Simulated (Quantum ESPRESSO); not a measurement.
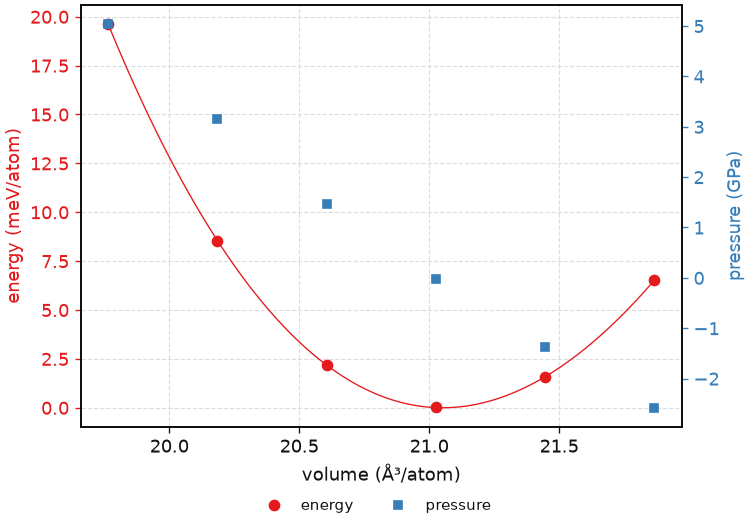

The figure shows the energy and pressure against volume for GaP, space group R-3m (No. 166).

Cell as given: a = 6.811 Å, b = 6.811 Å, c = 6.811 Å, α = 33.15°, β = 33.15°, γ = 33.15°; 4 atoms.

Calculation (Quantum ESPRESSO 7.5): plane-wave DFT, no spin polarisation; energies at scaled volumes of the given cell, shape and fractions fixed, counted from the fit's minimum, third-order Birch-Murnaghan fit. Level: PBE.

k mesh 8×8×8; occupations Fermi–Dirac; smearing width 0.05 eV; potentials SSSP 1.3 efficiency PBE; wave cutoff 952.4 eV; density cutoff 7619 eV.

Tabulate the plotted points.

```tsv
volume (Å³/atom)	energy (meV/atom)	pressure (GPa)
19.76	19.62	5.04
20.18	8.55	3.15
20.61	2.18	1.47
21.03	0.01	-0.03
21.45	1.59	-1.38
21.87	6.53	-2.58
```

Limits of the calculation: the atomic fractions, and in a volume scan the shape, are frozen while scaling, which makes layered, chain and framework solids too stiff.

The PBE equation of state behind this (4 atoms in its input) took 44 min (wall time) on 2 MPI ranks of Arm Neoverse V1. Launch command: `OMP_NUM_THREADS=1 mpirun -n 2 pw.x -nk 2 -in pw.in > pw.out`. The host was shared with other jobs, which can slow a run.
